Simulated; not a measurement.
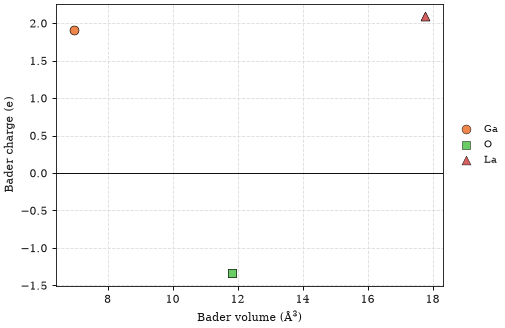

Source: calculation with the program.

Bader charges of the atoms (positive: electrons lost), against the volumes of their basins.

Input of the run:

```
crystal:
  lattice:
    - [2.781344, 1.605812, 4.493584]
    - [-2.781344, 1.605812, 4.493584]
    - [0.0, -3.211614, 4.493584]
  atoms:
    - { symbol: Ga, position: [0.0, 0.0, 0.0] }
    - { symbol: Ga, position: [0.5, 0.5, 0.5] }
    - { symbol: O, position: [0.8048, 0.6952, 0.25] }
    - { symbol: O, position: [0.25, 0.8048, 0.6952] }
    - { symbol: O, position: [0.6952, 0.25, 0.8048] }
    - { symbol: O, position: [0.1952, 0.3048, 0.75] }
    - { symbol: O, position: [0.75, 0.1952, 0.3048] }
    - { symbol: O, position: [0.3048, 0.75, 0.1952] }
    - { symbol: La, position: [0.25, 0.25, 0.25] }
    - { symbol: La, position: [0.75, 0.75, 0.75] }
  symmetry: { tolerance: 0.0003 }
kpoints:
  mp_grid: { grid: [6, 6, 6], shift: [0, 0, 0] }
  band_path:
    path:
      - [0.0, 0.0, 0.0]
      - [0.5, 0.5, 0.5]
      - [0.74819779, 0.25180221, 0.5]
      - [0.5, -0.25180221, 0.25180221]
      - [0.5, 0.0, 0.0]
      - [0.0, 0.0, 0.0]
      - [0.3759011, -0.3759011, 0.0]
      - [0.6240989, 0.0, 0.3759011]
      - [0.5, 0.0, 0.5]
      - [0.0, 0.0, 0.0]
    npoints: 6
magnetization:
  spin_polarized: false
scf:
  occupations: { method: fermi_dirac, width: 0.0919 }
  lower_state_search: "off"
  max_iter: 200
hamiltonian:
  pseudopotentials: { kind: paw }
  xc: pbe
basis:
  ecutwfc: 420
  fft_grid_basis: typed
output:
  forces: true
  stress: true
  eigenvalues: true
  bader: true
  populations: true
  elf: true
  write_potential: true
  volumetric_format: npy
  dos:
    e_range: [-12, 8]
    de: 0.05
    projected: { site_lists: { Ga: [Ga], La: [La], O: [O] } }
checkpoint:
  read: saved_state
```

Which way does charge flow, and how much?

Answer. The Bader charges are La +2.09 e, Ga +1.91 e and O −1.33 e. Summed over the cell, La gives up most (4.2 e) and O takes most (8.0 e).

Which atoms take the most room?

Answer. La has the largest basins, 17.8 Å³ on average, and Ga the smallest, 7.0 Å³.

The run behind this (10 atoms in its input) took 1.7 min on one thread (processor not recorded). The program was a development build.
